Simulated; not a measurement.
Consider TiCo2.

```
Ti Co
1.0
     6.65735    0.00000    0.00000
     0.00000    6.65735    0.00000
     0.00000    0.00000    6.65735
Ti Co
8 16
Direct
  0.50000 0.00000 0.00000
  0.00000 0.50000 0.00000
  0.00000 0.00000 0.50000
  0.50000 0.50000 0.50000
  0.75000 0.25000 0.25000
  0.25000 0.75000 0.25000
  0.25000 0.25000 0.75000
  0.75000 0.75000 0.75000
  0.12500 0.12500 0.12500
  0.62500 0.62500 0.12500
  0.62500 0.12500 0.62500
  0.12500 0.62500 0.62500
  0.12500 0.37500 0.37500
  0.62500 0.87500 0.37500
  0.62500 0.37500 0.87500
  0.12500 0.87500 0.87500
  0.37500 0.37500 0.12500
  0.87500 0.87500 0.12500
  0.87500 0.37500 0.62500
  0.37500 0.87500 0.62500
  0.37500 0.12500 0.37500
  0.87500 0.62500 0.37500
  0.87500 0.12500 0.87500
  0.37500 0.62500 0.87500
```

Space group Fd-3m; a structure taken from a database or generated by program, which may or may not match a known phase; spin-polarised.

All numbers below come from DFT PBE, scalar-relativistic, plane waves, PAW.

**What will maps of the valence pseudo-density, electron localisation function and spin density show?**

Co–Co (2.35 Å): the density is about 0.43 e/Å³ at the midpoint; the ELF is about 0.30 at the midpoint (no shared electron pair shows on this line).
Ti–Co (2.76 Å): the density is about 0.24 e/Å³ at the midpoint; the ELF is about 0.30 at the midpoint: no localised pair shows between them.
Ti–Ti (2.88 Å): ρ at the midpoint is about 0.15 e/Å³; the ELF is about 0.15 at the midpoint (no shared electron pair shows on this line).
The largest spin moments sit on Co: −0.7 μB (×16) in one cell of 24 atoms, with smaller moments on Ti (up to +0.26 μB): parallel moments on the main sites in this solution. The cell of the calculation (6 atoms) carries 2.0 μB of net spin moment.
Bader's partition of the density gives Ti +1.27 and Co −0.63 e.

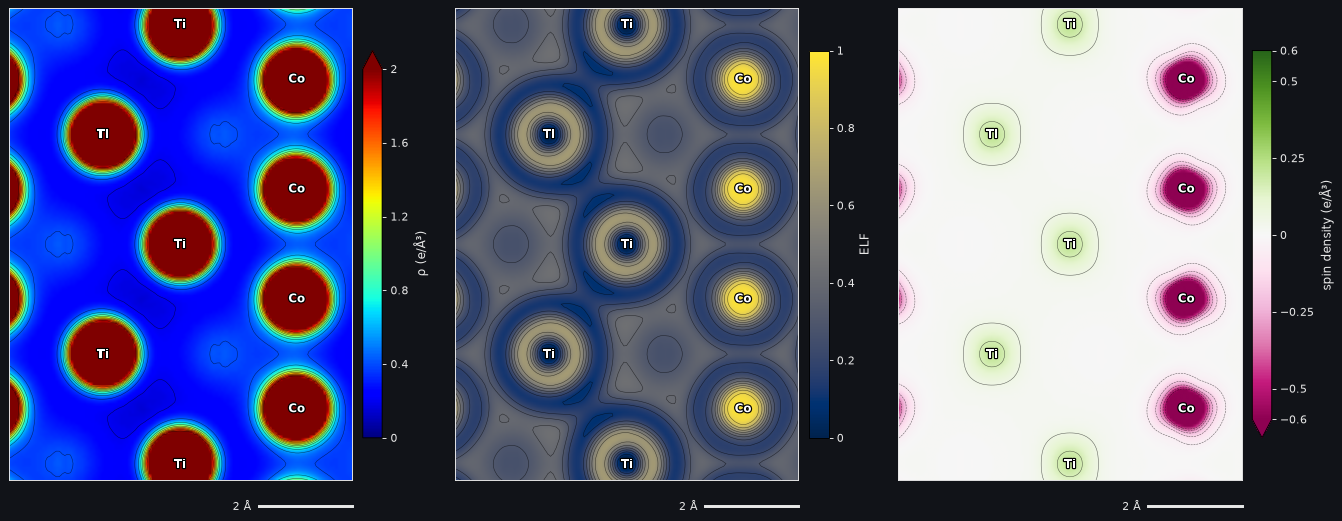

Computed valence pseudo-density, electron localisation function and spin density on the (101) plane of the conventional cell, in this order. 

Timing: the run behind this (6 atoms in its input, 2 SCF iterations) needed 39 s of wall time on one thread of AMD EPYC 9R45 (Zen 5), with a peak memory of 0.73 GiB. The command was `dft run input.yaml --threads 1 --pin off --max-ram 2560MiB --backend cpu --events-out ev --progress --plain --runs-dir out`. The host was shared, and the program was a development build.
